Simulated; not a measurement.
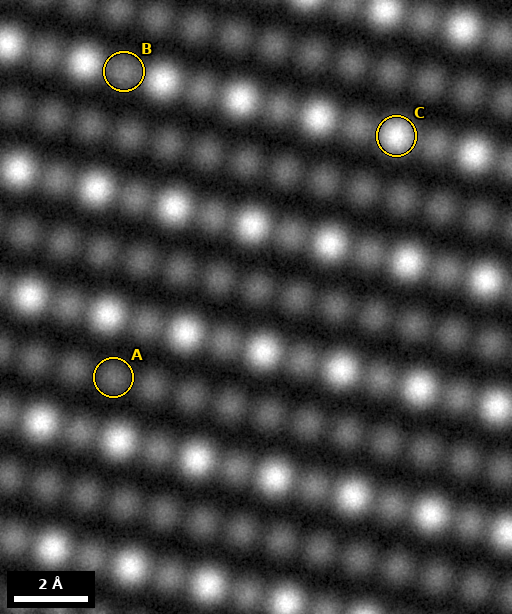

Z-contrast image of K2MoCl6 (Fm-3m, No. 225) along [221]. Simulation: incoherent imaging, intensity Z^1.7 per atom, probe width 0.69 Å, thin sample. The probe carries 25 % of its weight in a tail 2.5 times as wide. The display is stretched by a gamma of 0.65; percentages refer to the linear signal. Shot noise was added. Structure: the geometry relaxed (final pressure about 5 GPa) with DFT, PAW plane waves, r2scan.

```cif
data_structure
_symmetry_space_group_name_H-M 'Fm-3m'
_symmetry_Int_Tables_number 225
_cell_length_a 9.2883
_cell_length_b 9.2883
_cell_length_c 9.2883
_cell_angle_alpha 90.000
_cell_angle_beta 90.000
_cell_angle_gamma 90.000
_cell_volume 801.32
loop_
_atom_site_label
_atom_site_type_symbol
_atom_site_symmetry_multiplicity
_atom_site_Wyckoff_symbol
_atom_site_fract_x
_atom_site_fract_y
_atom_site_fract_z
_atom_site_occupancy
Mo1 Mo 4 a 0.00000 0.00000 0.00000 1
Cl1 Cl 24 e 0.25205 0.00000 0.00000 1
K1 K 8 c 0.25000 0.75000 0.75000 1
```

Question: What lies under each ring?

Answer: A: Cl (2 Cl per 27.86 Å along the beam; about 30 % of the brightest peak). B: K (2 K per 27.86 Å along the beam; about 35 % of the brightest peak). C: Mo + 2 Cl (1 Mo and 2 Cl per 27.86 Å along the beam; the brightest kind). Brightness is counted from the darkest point of the image.

Time and hardware: the run behind this (9 atoms in its input) took 2 min on 2 threads of AMD EPYC 7R43 (Zen 3), with a peak memory of 1.3 GiB. Launch command: `dft run input.yaml --threads 2 --pin off --max-ram 2560MiB --backend cpu --events-out ev --progress --plain --runs-dir out`. The host was shared, so the time is rough. The program was a development build.
